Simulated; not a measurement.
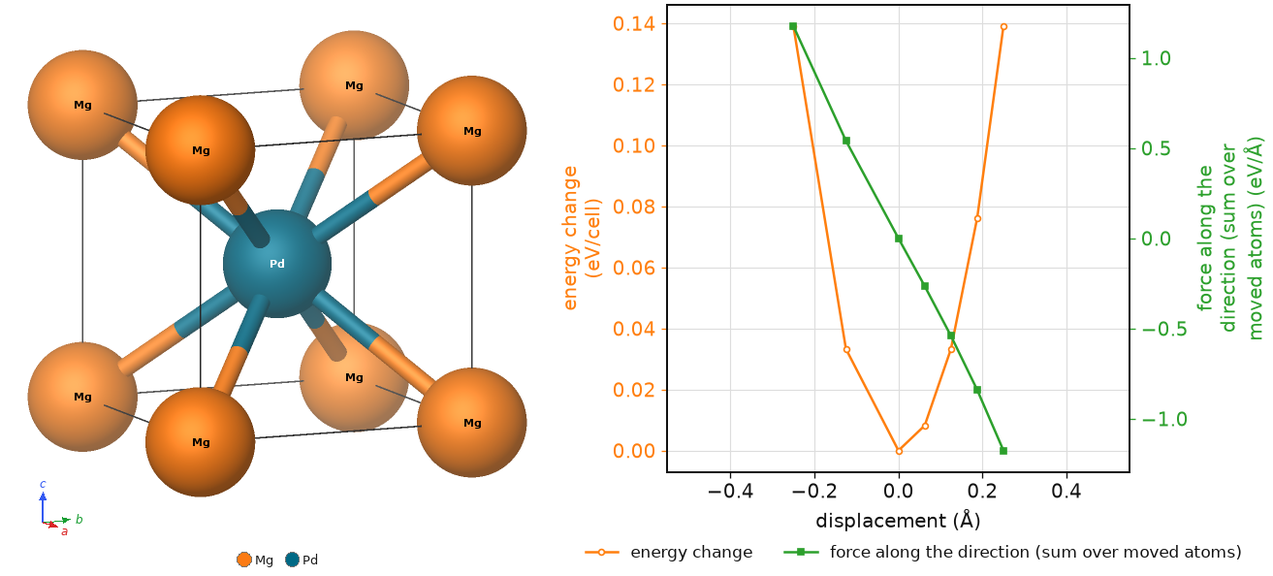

The plot gives the computed energy change and force along the direction (sum over moved atoms) against displacement for MgPd, space group Pm-3m (No. 221). The cell is drawn beside the plot.

Structure:
```xyz
2
Lattice="3.1600 0.0000 0.0000 0.0000 3.1600 0.0000 0.0000 0.0000 3.1600" Properties=species:S:1:pos:R:3 pbc="T T T"
Mg    0.0000    0.0000    0.0000
Pd    1.5800    1.5800    1.5800
```

How it was computed, with an electronic-structure code: all atoms of one element of a crystal moved along a line, all else fixed, by plane-wave density functional theory with PAW datasets, free energies less that of the undisturbed cell; scalar-relativistic. Level: PBEsol, no spin polarisation.

```tsv
setting	value
wave cutoff	420 eV
k mesh	16×16×16
occupations	Gaussian
smearing width	0.15 eV
k shift	(0, 0, 0) (mesh steps)
start	as given
moved element	Pd
direction	(-0.5774, -0.5774, -0.5774) (Cartesian unit vector)
```

The points at displacement −0.375, −0.125, 0.25 and 0.5 follow from computed ones by symmetry.

The points at displacement −0.5000 Å, −0.3750 Å, 0.3125 Å, 0.3750 Å, 0.4375 Å and 0.5000 Å are left out of the plot. What values does the calculation give there?

```csv
displacement (Å),energy change (eV/cell),force along the direction (sum over moved atoms) (eV/Å)
-0.5000,0.6587,3.22
-0.3750,0.3360,2.02
0.3125,0.2244,-1.56
0.3750,0.3360,-2.02
0.4375,0.4786,-2.56
0.5000,0.6587,-3.22
```

Caveats: reference crystal is not relaxed.

Run times: 9 of the runs behind this (PBEsol single point; inputs of 2 atoms) took 6.7 to 17 s of wall time each (median 17 s), on one thread of Arm Neoverse V1. Launch command: `dft run input.yaml --threads 1 --pin off --max-ram 2560MiB --backend cpu --events-out ev --progress --plain --runs-dir out`. The hosts were shared with other jobs. The program was a development build.
